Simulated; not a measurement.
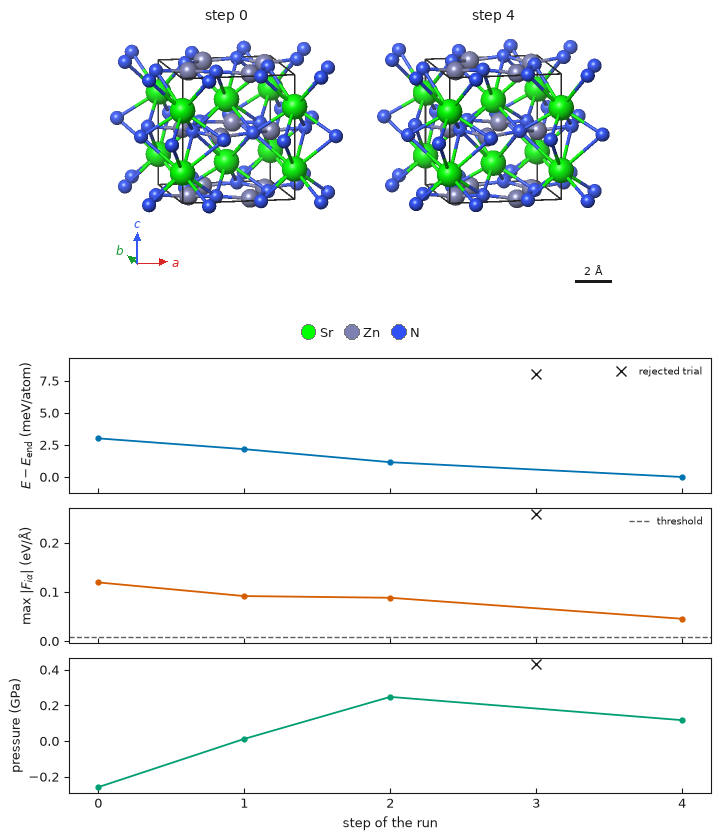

First and last geometry of a relaxation of solid SrZn$_{2}$N$_{2}$ (set up in I4cm), with the history of the run. The picture is a ball-and-stick view of the conventional cell (2 times the calculation's cell), seen slightly off an axis. Lengths and directions refer to the drawn axes.

Case: mode 2 (-94.1 1/cm) frozen in at 0.15 Å; cell and atoms relaxed.

These are results of DFT PBEsol, scalar-relativistic, plane waves, PAW, not measurements. Settings: plane-wave cutoff 420 eV; k-point mesh 8 × 8 × 8; occupations gaussian; smearing width 0.05 eV; no spin polarisation; cell and atoms relaxed; force threshold 0.008 eV/Å; at most 80 steps.

Q: What do the curves and the structures tell?

A: The run was cut off at its time limit before it had confirmed the relaxation, so the last structure need not be the relaxed one. The largest moves relative to the cell, 0.094 Å, are those of Sr atoms. Largest moves by element: Sr 0.094 Å, N 0.068 Å, Zn 0.022 Å. The drawn cell changes at constant volume: a = b 6.523 → 6.504 Å (−0.3 %), c 7.198 → 7.243 Å (+0.6 %). Some distances before and after: N–Sr 3.149 → 3.257 Å, N–Sr 2.913 → 2.826 Å, Sr–Zn 3.148 → 3.191 Å, Sr–Zn 3.092 → 3.051 Å. The space group stays I4cm (No. 108). After 3 accepted moves (4 points after the start) the energy has fallen by 3.0 meV per atom. Largest force component: 0.12 eV/Å at the start, 0.046 eV/Å at the end. Pressure: −0.26 GPa at the start and 0.12 GPa at the end. The line search rejected the trial step at point 3 of the run, counted from 0.

Cost: the PBEsol cell relaxation behind this (10 atoms in its input) was stopped at its time limit after 3.5 min of wall time on 2 threads of Arm Neoverse V1, with a peak memory of 0.65 GiB. Launch command: `dft run input.yaml --threads 2 --pin off --max-ram 5120MiB --backend cpu --events-out ev --progress --plain --runs-dir out`. The host was shared, so the time is rough. The program was a development build.
